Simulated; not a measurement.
C: several calculations on one system

**1. Relaxation**

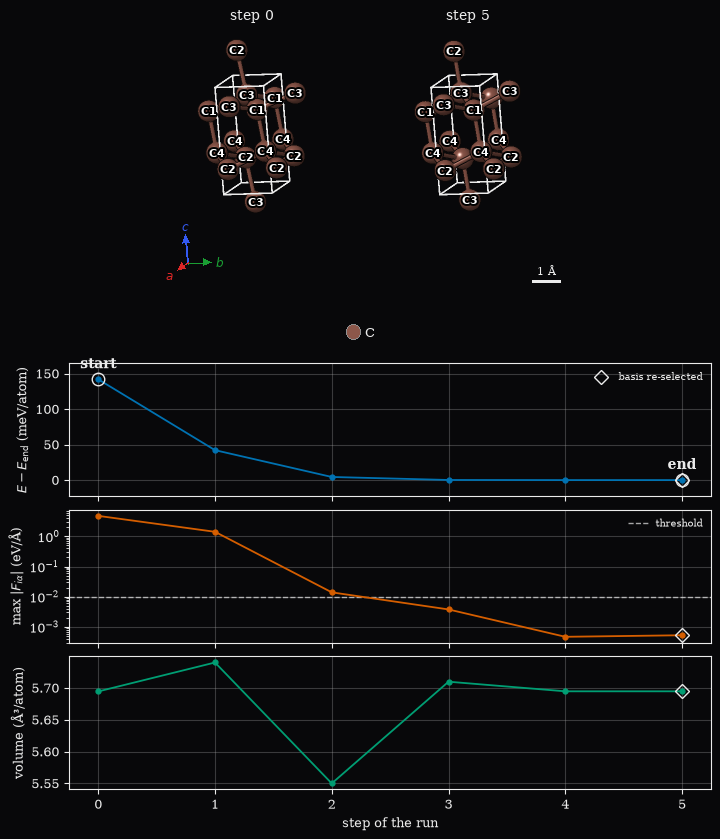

First and last geometry of a relaxation of solid C (set up in P1), with the history of the run. The picture is a ball-and-stick view of the cell of the calculation, reduced to other axes, seen slightly off an axis. Lengths and directions refer to the drawn axes.

Case: all atoms moved at random, sigma 0.05 Å for each component; relaxed back.

Method: DFT PBE, scalar-relativistic, plane waves, PAW.

Input
```yaml
crystal:
  lattice:
    - [0.0, -1.785737532, -1.785737532]
    - [-1.785737532, 0.0, -1.785737532]
    - [1.785737532, 1.785737532, -3.571475064]
  atoms:
    - { symbol: C, position: [0.7407544395, 0.7387317525, 0.7570092176] }
    - { symbol: C, position: [0.2215310198, 0.2874391019, 0.2585155069] }
    - { symbol: C, position: [0.4055606659, 0.3550457585, 0.8571410121] }
    - { symbol: C, position: [0.8821538748, 0.868783387, 0.3773342634] }
basis:
  ecutwfc: 420
kpoints:
  mp_grid: { grid: [12, 12, 10] }
hamiltonian:
  xc: pbe
scf:
  occupations: { method: gaussian, width: 0.05 }
output:
  forces: true
  stress: true
  eigenvalues: true
  write_density: true
  write_potential: true
  elf: true
  volumetric_format: npy
relax:
  adjacent_minimum: "off"
  f_tol: 0.01
  max_steps: 80
  cell: { stress_tol: 0.1 }
```

Run as
```bash
dft run input.yaml --threads 1 --pin off --max-ram 2560MiB --backend cpu --events-out ev --progress --plain --runs-dir out
```

Did the run converge, and what did it change?

It converged. The energy falls by 142 meV per atom in 4 accepted moves (5 points after the start). The largest force component goes from 4.8 to 0.00053 eV/Å. Pressure: 5.27 GPa at the start and 0.03 GPa at the end. At 1 point the geometry stayed and the basis and grid were re-selected for the new cell (energy shift of less than 0.05 meV per atom at most each time). The largest move is that of C3, 0.097 Å along [−1 −3 2]. The cell stays as it was. Among the contacts that change: C2–C3 1.662 → 1.547 Å, C2–C4 1.444 → 1.547 Å, C1–C3 1.481 → 1.547 Å, C2–C4 (another image) 1.610 → 1.547 Å. Bond angles that change, for instance: C1–C3–C2 101.3° → 109.5°, C3–C1–C3 116.7° → 109.5°, C3–C1–C4 103.9° → 109.5°. The space group (tolerance 0.01 Å) goes from P1 (No. 1) to Fd-3m (No. 227). Cost: 2.6 min on 1 thread of Intel(R) Xeon(R) Platinum 8259CL CPU @ 2.50GHz (Skylake/Cascade Lake), on a shared host, peak memory 0.61 GiB.

**2. Relaxation**

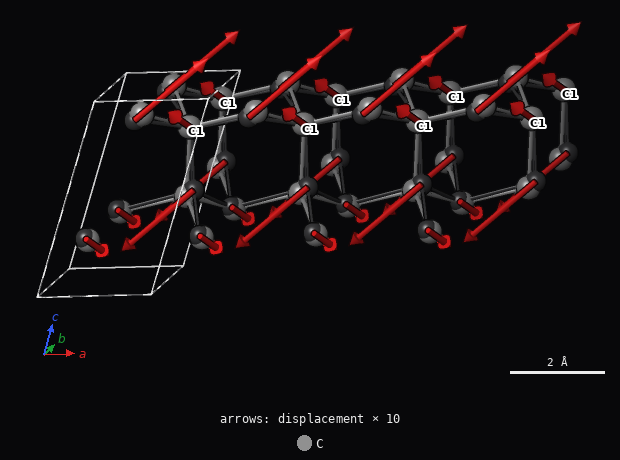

A relaxation of a crystal of C (set up in P1). The starting structure is drawn faded, the final one solid; red arrows show the displacements, magnified 10 times.

A ball-and-stick model of the cell of the calculation, reduced to other axes, repeated 4 × 2 × 1 with one cell outlined, seen from a free direction. Lengths and directions refer to the drawn axes.

Case: a zone-boundary wave of random shape, sigma 0.15 Å; relaxed back.

Method: DFT PBE, scalar-relativistic, plane waves, PAW.

Input
```yaml
crystal:
  lattice:
    - [0.0, -1.785737532, -1.785737532]
    - [-1.785737532, 0.0, -1.785737532]
    - [1.785737532, 1.785737532, -3.571475064]
  atoms:
    - { symbol: C, position: [0.773316341, 0.7175627572, 0.7370956223] }
    - { symbol: C, position: [0.226683659, 0.2824372428, 0.2629043777] }
    - { symbol: C, position: [0.4196269341, 0.4267643347, 0.8374196895] }
    - { symbol: C, position: [0.8303730659, 0.8232356653, 0.4125803105] }
basis:
  ecutwfc: 420
kpoints:
  mp_grid: { grid: [12, 12, 10] }
hamiltonian:
  xc: pbe
scf:
  occupations: { method: gaussian, width: 0.05 }
output:
  forces: true
  stress: true
  eigenvalues: true
relax:
  adjacent_minimum: "off"
  f_tol: 0.01
  max_steps: 80
  cell: { stress_tol: 0.1 }
```

Run as
```bash
dft run input.yaml --threads 1 --pin off --max-ram 2560MiB --backend cpu --events-out ev --progress --plain --runs-dir out
```

Question: What did the optimiser do to the structure, and how much energy did it gain?

Answer: The largest moves, 0.22 Å, are those of C3 and C4. C4 goes along [−3 2 −2]. The lattice vectors keep their values. Among the contacts that change: C3–C4 2.094 → 2.525 Å, C2–C4 1.766 → 1.546 Å, C1–C3 1.332 → 1.546 Å, C2–C3 1.760 → 1.546 Å. Bond angles that change, for instance: C3–C1–C3 121.7° → 109.5°, C4–C2–C4 98.2° → 109.5°, C1–C3–C2 101.5° → 109.5°. The space group (tolerance 0.01 Å) goes from P1 (No. 1) to Fd-3m (No. 227). The energy falls by 741 meV per atom in 4 accepted moves (5 points after the start). The largest force component goes from 9.4 to 0.0004 eV/Å. Pressure: 35.71 GPa at the start and 0.07 GPa at the end. The SCF was repeated once at an unchanged geometry on a basis and grid sized afresh for the cell, which shifted the energy by less than 0.05 meV per atom at most. The run took 2.4 min on 1 thread of Intel(R) Xeon(R) Platinum 8259CL CPU @ 2.50GHz (Skylake/Cascade Lake), with other jobs on the host, peak memory 0.6 GiB.

**3. A change**

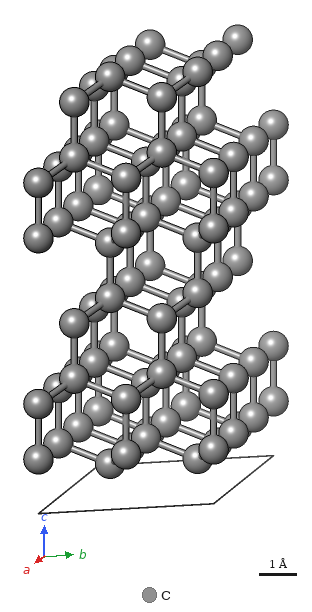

This is a (1 1 1) slab of C as cut from the relaxed bulk. Style: ball-and-stick. Shown: the 3 × 2 repeat of the cell, outlined in the plane, without the vacuum, slightly off an axis.

Computed with DFT PBEsol, scalar-relativistic, plane waves, PAW. (plane-wave cutoff 420 eV; occupations gaussian; no spin polarisation) The k-mesh is chosen for each cell (12×12×12, 12×12×1). Smearing widths differ between the runs.

The variant: The atoms of the slab are relaxed at the bulk's in-plane cell.

Predict the response.

The surface energy (mean of the two faces) falls from 7.65 to 6.06 J/m². The top spacing, between the C and C planes, goes from 0.51 to 0.26 Å (−49.0 %), the bottom one (C to C) from 0.51 to 0.26 Å (−49.0 %). The cell doesn't change. The largest moves relative to the layer's centre, 0.13 Å, are those of C atoms. Near-neighbour distances before and after: C–C 1.539 → 1.474 to 1.672 Å.

Drawn alike, the variant:

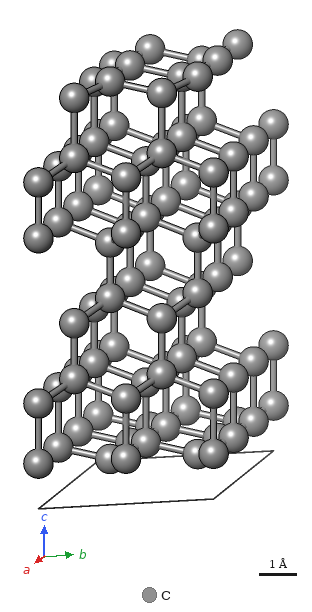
